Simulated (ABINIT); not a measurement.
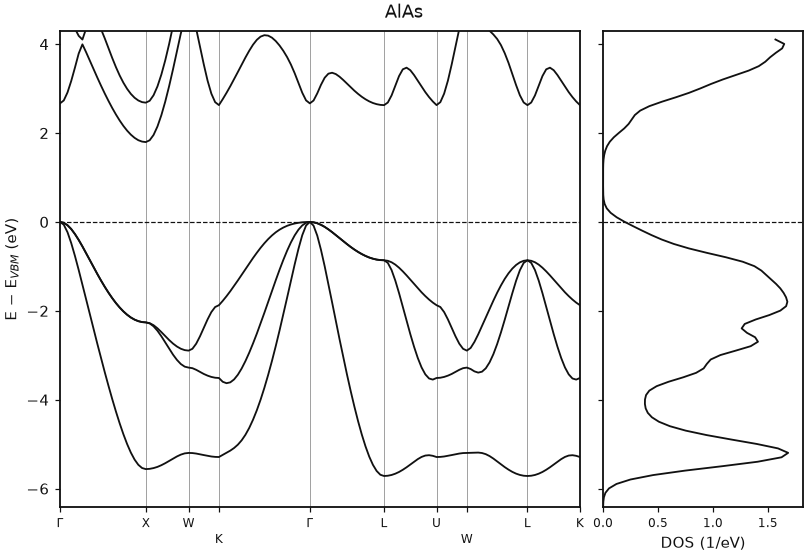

Band structure and density of states. Energies are counted from the top of the valence band. The path runs straight from each named point to the next. The DOS curve is built from the levels of the k mesh with Gaussians 0.55 eV wide, which also blur the band edges; ripples of that width can come from the mesh.

Input of the run:

```
# Datasets: ground state, then fixed potential
ndtset 2

# Pseudopotentials
pp_dirpath "./"
pseudos "As.GGA_PBE-JTH.xml, Al.GGA_PBE-JTH.xml"

# Structure
acell 4.0027900669 4.0027900669 4.0027900669 Angstrom
rprim
     0.0000000000     0.7071067812     0.7071067812
     0.7071067812     0.0000000000     0.7071067812
     0.7071067812     0.7071067812     0.0000000000
ntypat 2
znucl 33 13
natom 2
typat 1 2
xred
     0.7500000000     0.7500000000     0.7500000000
     0.0000000000     0.0000000000     0.0000000000

# Plane-wave basis
ecut 18.0
pawecutdg 36.0

# Exchange and correlation
ixc -497498
usekden 1
pawxcdev 0

# Bands and occupations
occopt 3
tsmear 0.00183747

# SCF cycle
nstep 100

# Output
iomode 3
prtwf 0
prteig 0
prtebands 0
prtden1 1
prtkden1 1

# Dataset 1
kptopt1 1
ngkpt1 8 8 8
nshiftk1 1
shiftk1 0.0 0.0 0.0
nband1 13
tolvrs1 1.0e-7

# Dataset 2: bands along G-X-W-K-G-L-U-W-L-K
iscf2 -2
getden2 1
getkden2 1
nband2 19
nbdbuf2 4
tolwfr2 1.0e-11
kptopt2 -9
ndivsm2 8
prteig2 1
prtvol2 -3
kptbounds2
     0.0000000000     0.0000000000     0.0000000000
     0.5000000000     0.0000000000     0.5000000000
     0.5000000000     0.2500000000     0.7500000000
     0.3750000000     0.3750000000     0.7500000000
     0.0000000000     0.0000000000     0.0000000000
     0.5000000000     0.5000000000     0.5000000000
     0.6250000000     0.2500000000     0.6250000000
     0.5000000000     0.2500000000     0.7500000000
     0.5000000000     0.5000000000     0.5000000000
     0.3750000000     0.3750000000     0.7500000000
```

System: zincblende AlAs, space group F-43m, 2 atoms in the primitive cell.

Computed with ABINIT: r2SCAN, JTH PAW PBE v2.0, no spin polarisation, no spin-orbit coupling, 8×8×8 k mesh, 490 eV cutoff, Fermi-Dirac smearing of 0.05 eV.

Q: Is there a gap? Give its size, its kind and where the band edges lie.

A: The material is gapped. The gap along this path is 1.80 eV and indirect, from the valence-band top at Γ to the conduction-band bottom at X; the smallest direct gap is 2.67 eV, at Γ.

Q: What are the direct gaps at K, Γ and L?

A: The direct gaps are 4.50 eV at K, 2.67 eV at Γ and 3.49 eV at L.

The PAW data sets were made with another functional. Spin-orbit coupling is left out, which matters for As. LDA, GGA and most meta-GGA functionals understate gaps.

Run time: the r2SCAN band structure behind this (2 atoms in its input) took 2.9 min of wall time on one thread of Intel Xeon Platinum 8488C (Sapphire Rapids). Command: `abinit run.abi > log 2>&1`. The host was shared with other jobs.
